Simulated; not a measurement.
## Mending a single-point calculation on SnO₂

System: SnO₂ (I4/m, 12 atoms in the cell).
Method of run A: DFT, LDA, plane waves, PAW, PAW set soft_1, no spin polarisation.

The structure derives from a Materials Project entry. Some settings of this run were made unusual or wrong on purpose. Text and figures count atoms from 1; the logs count them from 0 in places.

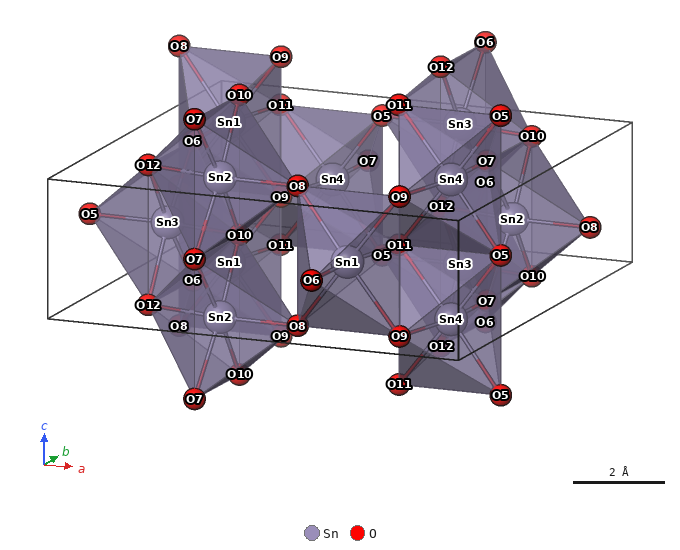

Figure 1. The structure (polyhedral view of the cell 2 times as large as that of the calculation, set on its symmetry axes, seen slightly off an axis; polyhedra are completed across the faces of the cell; atoms are numbered from 1 in the order of the input).

The input, run A:
```yaml
crystal:
  lattice:
    - [-4.91825, 4.91825, 1.5870072042]
    - [4.91825, -4.91825, 1.5870072042]
    - [4.91825, 4.91825, -1.5870072042]
  atoms:
    - { symbol: Sn, position: [0.3492364739, 0.1657776777, 0.5150141516] }
    - { symbol: Sn, position: [0.8342223223, 0.3492364739, 0.1834587963] }
    - { symbol: Sn, position: [0.1657776777, 0.6507635261, 0.8165412037] }
    - { symbol: Sn, position: [0.6507635261, 0.8342223223, 0.4849858484] }
    - { symbol: O, position: [0.1598071627, 0.4589293127, 0.6187364754] }
    - { symbol: O, position: [0.5410706873, 0.1598071627, 0.70087785] }
    - { symbol: O, position: [0.4589293127, 0.8401928373, 0.29912215] }
    - { symbol: O, position: [0.8401928373, 0.5410706873, 0.3812635246] }
    - { symbol: O, position: [0.8438354672, 0.7905350342, 0.6343705014] }
    - { symbol: O, position: [0.2094649658, 0.8438354672, 0.053300433] }
    - { symbol: O, position: [0.1561645328, 0.2094649658, 0.3656294986] }
    - { symbol: O, position: [0.7905350342, 0.1561645328, 0.946699567] }
basis:
  ecutwfc: 520.0
kpoints:
  mp_grid: { grid: [1, 1, 1] }
hamiltonian:
  xc: lda
  pseudopotentials: { kind: paw, paw: { folder: soft_1 } }
scf:
  occupations: { method: gaussian, width: 0.05 }
  max_iter: 100
output:
  forces: true
  eigenvalues: true
  stress: true
```

Launched with:
```bash
dft run input.yaml --threads 4 --pin off --max-ram 8192MiB --backend cpu --events-out ev --progress --plain --runs-dir out
```

Hardware: 4 threads of AMD EPYC (Zen 3), 32 GiB of memory available, shared host.

Output, shortened to warnings, some set-up lines, iterations and results (run A):
```
Warning: [file] the record states the generating functional pbe (its physics header spells it `PBE`), which answers neither for hamiltonian.xc's functional nor for the lda family's — results may be inconsistent (PPs are generated against a specific XC)
Warning: [file] the record states the generating functional pbe (its physics header spells it `PBE`), which answers neither for hamiltonian.xc's functional nor for the lda family's — results may be inconsistent (PPs are generated against a specific XC)
Basis set: ecut = 520 eV, 4129 PW (Γ), FFT grids on a1+a2, a2, a3
Symmetry: 8 space group operations
k-points: 1
Initial density: superposition of atomic densities (chi_scale 0.1, normalization cell, long waves kept (reshape's long-wave potential 0.19 eV rms))
[...]
SCF iter   1: F=—  HF=-27949.044025 eV  |F-HF|=—  |Δ(HF+E_count)|=         —  Δρ=1.01e-1  dr2=1.34e1  ethr=3.10e-3  ⟨swp⟩=7.0  Hψ=265  notcnv=0
SCF iter   2: F=—  HF=-27945.374012 eV  |F-HF|=—  |Δ(HF+E_count)|=    3.67e0  Δρ=4.19e-2  dr2=1.66e0  ethr=3.10e-3  ⟨swp⟩=4.0  Hψ=172  notcnv=0  defer=4
SCF iter   3: F=—  HF=-27944.935526 eV  |F-HF|=—  |Δ(HF+E_count)|=   4.38e-1  Δρ=1.61e-2  dr2=3.33e-1  ethr=1.60e-3  ⟨swp⟩=3.0  Hψ=116  notcnv=0
SCF iter   4: F=—  HF=-27944.857884 eV  |F-HF|=—  |Δ(HF+E_count)|=   7.76e-2  Δρ=2.52e-3  dr2=9.47e-3  ethr=3.20e-4  ⟨swp⟩=3.0  Hψ=89  notcnv=0
SCF iter   5: F=—  HF=-27944.860355 eV  |F-HF|=—  |Δ(HF+E_count)|=   2.47e-3  Δρ=1.13e-3  dr2=1.91e-3  ethr=9.11e-6  ⟨swp⟩=3.0  Hψ=143  notcnv=0
SCF iter   6: F=—  HF=-27944.861012 eV  |F-HF|=—  |Δ(HF+E_count)|=   6.58e-4  Δρ=8.65e-4  dr2=1.01e-3  ethr=1.84e-6  ⟨swp⟩=2.0  Hψ=87  notcnv=0
SCF iter   7: F=—  HF=-27944.861007 eV  |F-HF|=—  |Δ(HF+E_count)|=   5.84e-6  Δρ=1.56e-4  dr2=6.42e-5  ethr=9.70e-7  ⟨swp⟩=2.0  Hψ=79  notcnv=0
SCF iter   8: F=—  HF=-27944.861083 eV  |F-HF|=—  |Δ(HF+E_count)|=   7.64e-5  Δρ=4.02e-5  dr2=4.50e-6  ethr=6.17e-8  ⟨swp⟩=2.0  Hψ=88  notcnv=0
SCF iter   9: F=—  HF=-27944.861091 eV  |F-HF|=—  |Δ(HF+E_count)|=   8.02e-6  Δρ=9.50e-6  dr2=1.59e-7  ethr=4.33e-9  ⟨swp⟩=2.0  Hψ=76  notcnv=0
SCF iter  10: F=-27944.861091 eV  HF=-27944.861091 eV  |F-HF|=2.46e-9  |Δ(HF+E_count)|=   2.73e-7  Δρ=4.01e-6  dr2=2.27e-8  ethr=9.62e-11  ⟨swp⟩=12.0  Hψ=310  notcnv=0
SCF 1 converged in 10 iterations: F = -27944.861091 eV  dr2 = 2.27e-8
SCF converged after 10 iterations
Free energy (F): -27944.861091 eV
Harris-Foulkes:  -27944.861091 eV  (|F-HF|=2.46e-9)
Internal energy: -27944.861091 eV  (E = F + TS)
E sigma→0 (E₀):  -27944.861091 eV
Fermi energy:    9.077417 eV
--- Per-component energies (eV) ---
  E_band       = -386.523992
  E_kinetic    = 2087.268599
  E_local      = -10259.668266  (includes V_loc(G=0)·N_el)
  E_nonlocal   = 1051.071177
  E_hartree    = 4744.711977
  E_xc         = -1067.285970
  E_vxc        = -1055.958674  (∫ρ·V_xc dr)
  E_paw        = -18148.867192  (= ΣΔE_a)
  E_vpaw       = -1698.655556  (= ΣTr[D̂ρ^β])
  E_aug_tail   = 0.002138  (compensation charges beyond the density's cutoff)
  E_ewald      = -6354.568491
  E_core_change = 2.474936  (= ΣΔE_core)
  E_smearing   = -0.000000  (= −TS)
  E_closure    = 0.000000  (closes the sum)
  Σ components = -27944.861091   (vs F -27944.861091, Δ=0.00e0)
--- Forces (eV/Å), atoms counted from 1 ---
  atom   1  Sn    -0.59061982    -0.05517956     0.00000000
  atom   2  Sn    -0.05517956     0.59061982     0.00000000
  atom   3  Sn     0.05517956    -0.59061982     0.00000000
  atom   4  Sn     0.59061982     0.05517956    -0.00000000
  atom   5  O      0.97631043    -0.04986803     0.00000000
  atom   6  O     -0.04986803    -0.97631043    -0.00000000
  atom   7  O      0.04986803     0.97631043    -0.00000000
  atom   8  O     -0.97631043     0.04986803     0.00000000
  atom   9  O      2.05611551    -0.25889446     0.00000000
  atom  10  O     -0.25889446    -2.05611551     0.00000000
  atom  11  O     -2.05611551     0.25889446     0.00000000
  atom  12  O      0.25889446     2.05611551     0.00000000
  max |Σ_I F_I| component: 4.44e-16 eV/Å
--- Stress (GPa, compression-positive) ---
       29.329530       0.000001       0.000000
       -0.000001      29.329530      -0.000000
        0.000000      -0.000000      50.029318
  P = ⅓ Tr σ = 36.2295 GPa (362.295 kbar)
```

Q: What went wrong, and how is the input to be mended?

A: This input holds a deliberate fault: one k-point for a small cell (`kpoints.mp_grid.grid`). One point cannot sample the zone of a small cell. The run converged all the same; its numbers are those of the faulty input and shouldn't be used. The program warns: the PAW datasets were made with another functional.

A run of the same system that converges differs from this input as follows (lines with − go, lines with + come):
```diff
-  mp_grid: { grid: [1, 1, 1] }
+  mp_grid: { grid: [10, 10, 10] }
-  max_iter: 100
```

Output, shortened to warnings, some set-up lines, iterations and results (run B):
```
Warning: [file] the record states the generating functional pbe (its physics header spells it `PBE`), which answers neither for hamiltonian.xc's functional nor for the lda family's — results may be inconsistent (PPs are generated against a specific XC)
Warning: [file] the record states the generating functional pbe (its physics header spells it `PBE`), which answers neither for hamiltonian.xc's functional nor for the lda family's — results may be inconsistent (PPs are generated against a specific XC)
Basis set: ecut = 520 eV, 4129 PW (Γ), FFT grids on a1+a2, a2, a3
Symmetry: 8 space group operations
k-points: 144 of 1000
Initial density: superposition of atomic densities (chi_scale 0.1, normalization cell, long waves kept (reshape's long-wave potential 0.19 eV rms))
[...]
SCF iter   1: F=—  HF=-27960.192307 eV  |F-HF|=—  |Δ(HF+E_count)|=         —  Δρ=7.83e-2  dr2=8.25e0  ethr=3.10e-3  ⟨swp⟩=7.0  Hψ=40554  notcnv=0  defer=160
SCF iter   2: F=—  HF=-27958.036601 eV  |F-HF|=—  |Δ(HF+E_count)|=    2.16e0  Δρ=3.35e-2  dr2=1.19e0  ethr=3.10e-3  ⟨swp⟩=3.9  Hψ=21100  notcnv=0  defer=897
SCF iter   3: F=—  HF=-27957.707158 eV  |F-HF|=—  |Δ(HF+E_count)|=   3.29e-1  Δρ=1.13e-2  dr2=2.06e-1  ethr=1.14e-3  ⟨swp⟩=3.1  Hψ=16349  notcnv=0  defer=465
SCF iter   4: F=—  HF=-27957.649430 eV  |F-HF|=—  |Δ(HF+E_count)|=   5.77e-2  Δρ=2.25e-3  dr2=8.53e-3  ethr=1.98e-4  ⟨swp⟩=2.6  Hψ=12549  notcnv=0  defer=465
SCF iter   5: F=—  HF=-27957.650678 eV  |F-HF|=—  |Δ(HF+E_count)|=   1.25e-3  Δρ=7.50e-4  dr2=1.29e-3  ethr=8.21e-6  ⟨swp⟩=2.2  Hψ=13527  notcnv=0  defer=465
SCF iter   6: F=—  HF=-27957.651643 eV  |F-HF|=—  |Δ(HF+E_count)|=   9.65e-4  Δρ=5.25e-4  dr2=3.68e-4  ethr=1.24e-6  ⟨swp⟩=2.4  Hψ=14566  notcnv=0  defer=465
SCF iter   7: F=—  HF=-27957.651649 eV  |F-HF|=—  |Δ(HF+E_count)|=   6.43e-6  Δρ=1.78e-4  dr2=5.71e-5  ethr=3.54e-7  ⟨swp⟩=2.0  Hψ=12255  notcnv=0  defer=465
SCF iter   8: F=—  HF=-27957.651851 eV  |F-HF|=—  |Δ(HF+E_count)|=   2.01e-4  Δρ=3.34e-5  dr2=4.08e-6  ethr=5.49e-8  ⟨swp⟩=2.0  Hψ=11819  notcnv=0  defer=465
SCF iter   9: F=—  HF=-27957.651859 eV  |F-HF|=—  |Δ(HF+E_count)|=   7.95e-6  Δρ=7.94e-6  dr2=1.50e-7  ethr=3.92e-9  ⟨swp⟩=2.0  Hψ=11982  notcnv=0  defer=465
SCF iter  10: F=-27957.651859 eV  HF=-27957.651859 eV  |F-HF|=5.60e-9  |Δ(HF+E_count)|=   2.99e-7  Δρ=3.01e-6  dr2=1.54e-8  ethr=9.62e-11  ⟨swp⟩=16.7  Hψ=48840  notcnv=0
SCF 1 converged in 10 iterations: F = -27957.651859 eV  dr2 = 1.54e-8
SCF converged after 10 iterations
Free energy (F): -27957.651859 eV
Harris-Foulkes:  -27957.651859 eV  (|F-HF|=5.60e-9)
Internal energy: -27957.651859 eV  (E = F + TS)
E sigma→0 (E₀):  -27957.651859 eV
Fermi energy:    8.977684 eV
--- Per-component energies (eV) ---
  E_band       = -412.688883
  E_kinetic    = 2069.805529
  E_local      = -10240.741795  (includes V_loc(G=0)·N_el)
  E_nonlocal   = 1047.536152
  E_hartree    = 4730.584561
  E_xc         = -1069.578926
  E_vxc        = -1058.550561  (∫ρ·V_xc dr)
  E_paw        = -18143.165916  (= ΣΔE_a)
  E_vpaw       = -1691.906964  (= ΣTr[D̂ρ^β])
  E_aug_tail   = 0.002091  (compensation charges beyond the density's cutoff)
  E_ewald      = -6354.568491
  E_core_change = 2.474936  (= ΣΔE_core)
  E_smearing   = -0.000000  (= −TS)
  E_closure    = 0.000000  (closes the sum)
  Σ components = -27957.651859   (vs F -27957.651859, Δ=0.00e0)
--- Forces (eV/Å), atoms counted from 1 ---
  atom   1  Sn    -0.44128776    -0.33818847    -0.00000000
  atom   2  Sn    -0.33818847     0.44128776     0.00000000
  atom   3  Sn     0.33818847    -0.44128776     0.00000000
  atom   4  Sn     0.44128776     0.33818847     0.00000000
  atom   5  O     -0.68927490     0.02611898    -0.00000000
  atom   6  O      0.02611898     0.68927490     0.00000000
  atom   7  O     -0.02611898    -0.68927490     0.00000000
  atom   8  O      0.68927490    -0.02611898     0.00000000
  atom   9  O      1.55130298     1.75609707     0.00000000
  atom  10  O      1.75609707    -1.55130298     0.00000000
  atom  11  O     -1.55130298    -1.75609707     0.00000000
  atom  12  O     -1.75609707     1.55130298     0.00000000
  max |Σ_I F_I| component: 8.88e-16 eV/Å
--- Stress (GPa, compression-positive) ---
       33.329148       0.000000       0.000000
       -0.000000      33.329148      -0.000000
        0.000000       0.000000      23.824230
  P = ⅓ Tr σ = 30.1608 GPa (301.608 kbar)
```

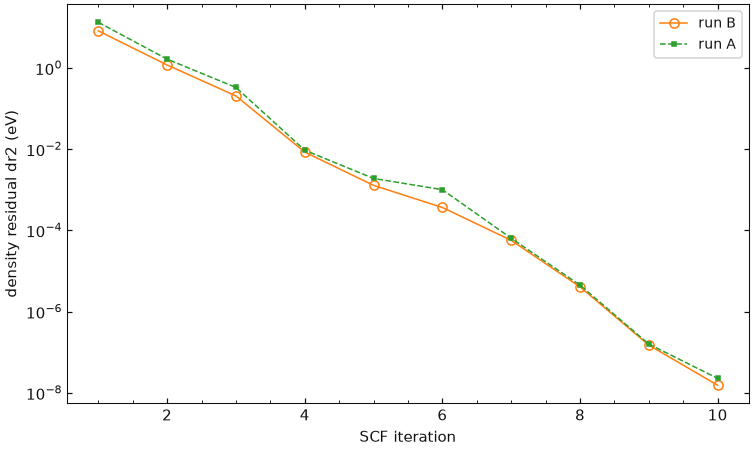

Figure 2. Convergence of the two runs: density residual dr2 against the SCF iteration. Run B takes 10 iterations in all, and run A takes 10.

The two runs side by side:

| quantity | run A | run B |
| --- | --- | --- |
| outcome | converged | converged |
| free energy per atom (eV) | −2328.7384 | −2329.8043 |
| gap on the mesh (eV) | 3.19 | 3.11 |
| pressure (GPa) | 36.23 | 30.16 |
| largest force (eV/Å) | 2.072 | 2.343 |
| SCF iterations | 10 | 10 |
| irreducible k-points | 1 | 144 |
| plane waves at Γ | 4129 | 4129 |
| wall time (shared host) | 0.58 s | 20 s |

The free energy of run B is 1065.9 meV per atom lower, which comes mainly from the change of mesh; a solver setting shouldn't move a converged energy. The gap on the mesh goes from 3.19 to 3.11 eV. The pressure goes from 36.23 to 30.16 GPa. The largest force goes from 2.072 to 2.343 eV/Å. The number of SCF iterations is the same. The irreducible k-points go from 1 to 144.

Notes on run B: The program warns: the PAW datasets were made with another functional. The cell is under a pressure of 30 GPa at this level, so it is not at its volume of zero pressure.
